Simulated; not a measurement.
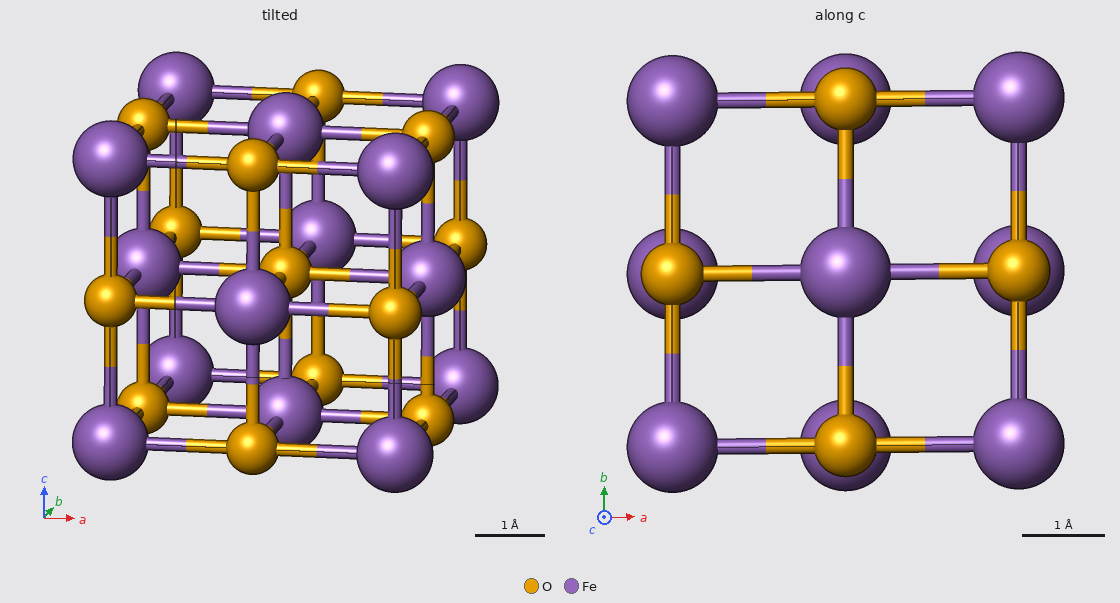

Ball-and-stick model, viewed slightly off an axis and along the c axis. The frame is the drawn cell (a repeat of the simulation cell); atoms at its boundary are shown with their periodic copies.

The lattice constants are a = 4.241 Å, b = 4.241 Å, c = 4.241 Å, α = 89.42°, β = 89.42°, γ = 89.42°.

Pairs joined by sticks: Fe–O up to 2.57 Å (cut-off distances).

Question: Find the formula by counting the atoms in the cell.

Answer: FeO. The cell holds 4 Fe, 4 O, counting shared atoms by their share.

Question: Is the bonded network molecular, chain-like, layered or three-dimensional?

Answer: The bonds build a three-dimensional framework.

Question: From which higher-symmetry structure does this one deviate slightly?

Answer: Strictly the space group is R-3m (No. 166, within 0.01 Å). It is a distorted form of a face-centred cubic structure, space group Fm-3m (No. 225) within 0.25 Å: rock salt (NaCl type).

Starting structure: a measured structure from the Crystallography Open Database. The cell was then strained or its atoms displaced on purpose. It was run through an electronic-structure code as a DFT input.

At this level of theory the cell isn't at rest (compressed, at 10 GPa), so its distances can differ from those at equilibrium, the more so the softer the solid.

Timing: the run behind this (2 atoms in its input) took 12 s (wall time) on one thread (processor not recorded). The program was a development build.
